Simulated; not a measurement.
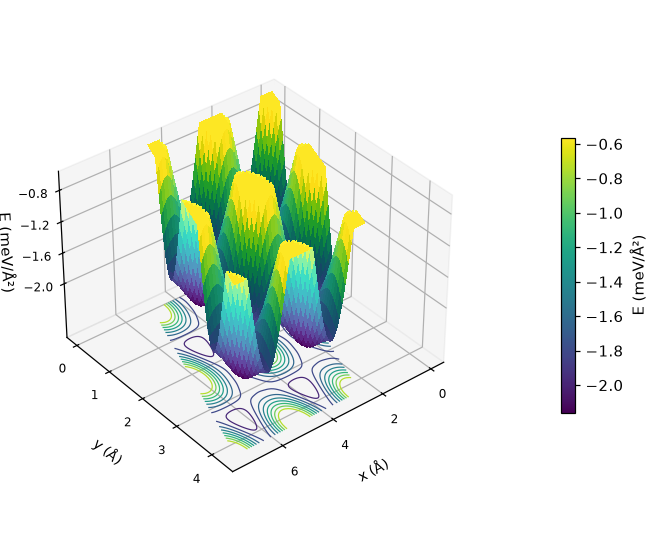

Energy landscape of C (R-3m, No. 166; 12 atoms in the cell). Gamma surface: rigid slide across a plane, one fault a cell; the plane is (0 0 1) of the conventional cell. Places are given modulo a cell vector. The map is drawn in real space over the plane of the slide. Nothing is relaxed (rigid halves, spacing across the cut fixed). The grid has 6 × 6 points; 10 points were computed and 26 follow by symmetry. All energies are given in meV/Å² relative to the perfect crystal. 34 points of the grid have a gap on the k-mesh. Method: DFT PBE+D3(BJ), scalar-relativistic, plane waves, PAW. Settings: cutoff 520 eV, k-mesh 15×15×2 in the order of the run's cell vectors, gaussian smearing 0.03 eV, no spin polarisation.

In the figure: a relief with its contours projected below, any walls above the top of the colour scale cut off. Between grid points the surface is interpolated. 

Describe this landscape.

The lowest grid point is at (4/6, 4/6) of the cell vectors, −2.16 meV/Å² from the perfect crystal. The reference structure, at (0/6, 0/6) of the cell vectors, is a maximum of this map. The highest grid point, (0/6, 0/6) of the cell vectors, lies 2.16 meV/Å² above the lowest. On the interpolated surface the easiest way out of the lowest well to its copy in the next cell or period passes a barrier of about 0.32 meV/Å².

Grid values (meV/Å²):

| slide along a2 ↓, slide along a1 → | 0/6 | 1/6 | 2/6 | 3/6 | 4/6 | 5/6 |
| --- | --- | --- | --- | --- | --- | --- |
| 5/6 | −0.49 | −0.49 | −1.22 | −1.92 | −1.92 | −1.22 |
| 4/6 | −1.42 | −1.17 | −1.42 | −1.92 | −2.16 | −1.92 |
| 3/6 | −1.85 | −1.78 | −1.78 | −1.85 | −1.92 | −1.92 |
| 2/6 | −1.42 | −1.78 | −1.84 | −1.78 | −1.42 | −1.22 |
| 1/6 | −0.49 | −1.17 | −1.78 | −1.78 | −1.17 | −0.49 |
| 0/6 | 0.00 | −0.49 | −1.42 | −1.85 | −1.42 | −0.49 |

Each point was launched as `dft run input.yaml --threads 2 --pin off --max-ram 4096MiB --backend cpu --events-out ev --progress --plain --runs-dir out`. The whole map (10 points run) took 13 min on 2 threads of Arm Neoverse N1, with other jobs on the host.

PAW datasets: the set soft_1.
